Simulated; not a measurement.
Structure data:

```
Cs I
1.0
     4.60808    0.00000    0.00000
     0.00000    4.60808    0.00000
     0.00000    0.00000    4.60808
Cs I
1 1
Cartesian
  0.0000 0.0000 0.0000
  2.3040 2.3040 2.3040
```

Summarise the structure in words.

The formula is CsI. It is primitive cubic, space group Pm-3m (No. 221). In terms of structure types, this is caesium chloride (CsCl, B2) type. The cell holds 2 atoms (1 Cs, 1 I), Z = 1. Cs bonds to eight I in a cubic arrangement at 3.99 Å. Each I atom has eight Cs in a cubic arrangement at 3.99 Å around it. The bonds build a three-dimensional framework.

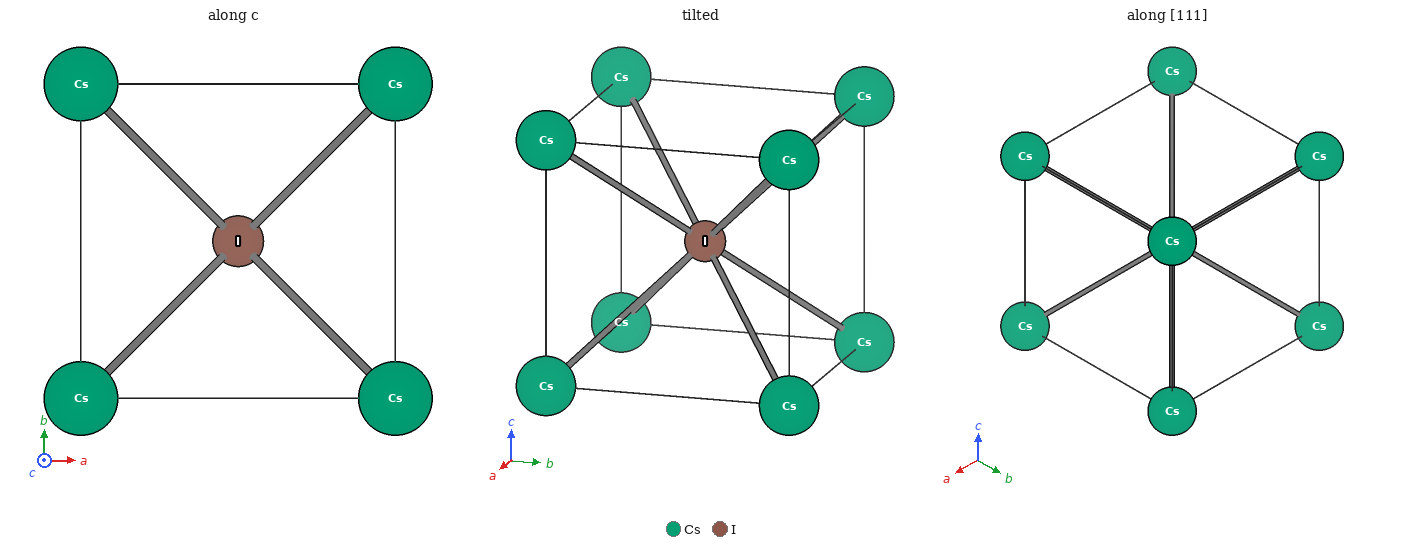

Ball-and-stick drawing of the structure, looking along the c axis, slightly off an axis and along [111]. Lines trace the edges of the conventional unit cell.

The structure comes from a structure as deposited in the Crystallography Open Database. Earlier steps of the study may have refined or changed the cell and positions. A calculation with the program used it as input.

Run time: the HSE06 single point behind this (2 atoms in its input) took 10 s of wall time on 4 threads (processor not recorded). The command was `dft run input.yaml --threads 4 --pin off --max-ram 3686MiB --backend cpu --events-out ev --progress --plain --runs-dir out`. The program was a development build.
